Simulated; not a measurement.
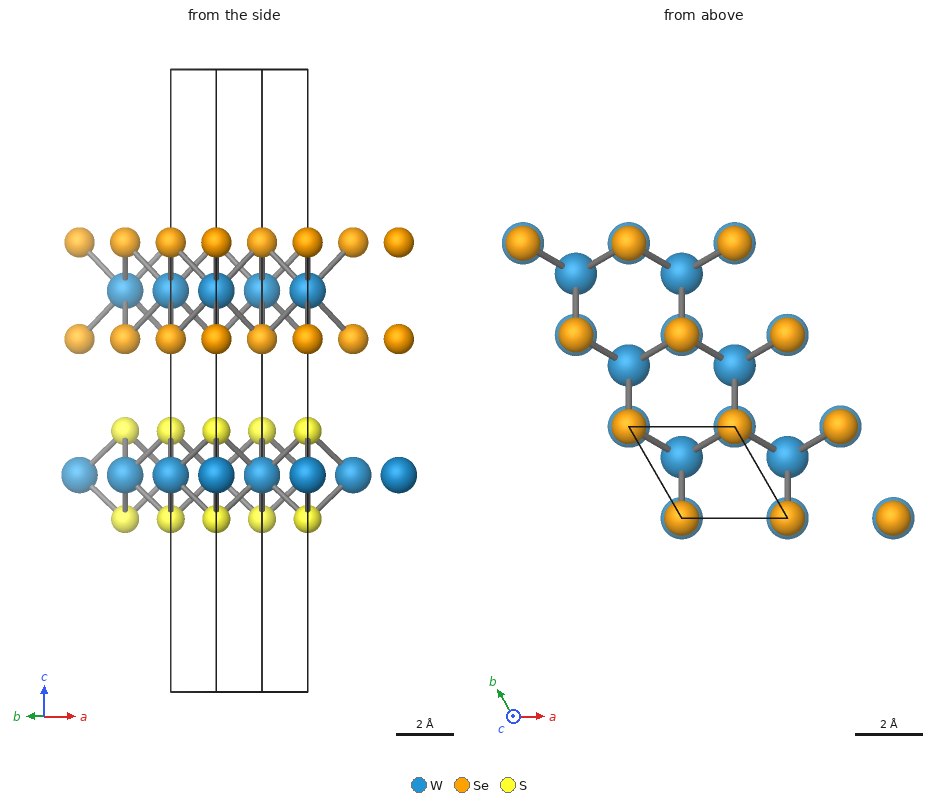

A ball-and-stick picture of a periodic slab, seen from the side and from above. The surface normal points up in side views; the box is the simulation cell. 2×3 cells are drawn in the plane, with atoms at the edges repeated.

The cell holds 2 W, 2 Se, 2 S.

> With which atoms do the two faces end?

The top face ends in Se, the bottom face in S. The faces differ, so the slab can carry a dipole.

> What height do the atoms span?

About 10 Å from the lowest to the highest atom, with about 12 Å of vacuum to the next image.

> Go down through the slab and list the planes.

Six planes: Se / W / Se / S / W / S.

Starting structure: a structure listed in the Materials Project. It was relaxed at fixed volume with the program, DFT PBEsol, scalar-relativistic, plane waves, PAW.

Cost: the PBEsol fixed-volume relaxation behind this (6 atoms in its input) needed 1.9 min (wall time) on 2 threads of Arm Neoverse V1, with a peak memory of 0.61 GiB. The host was shared with other jobs. The program was a development build.
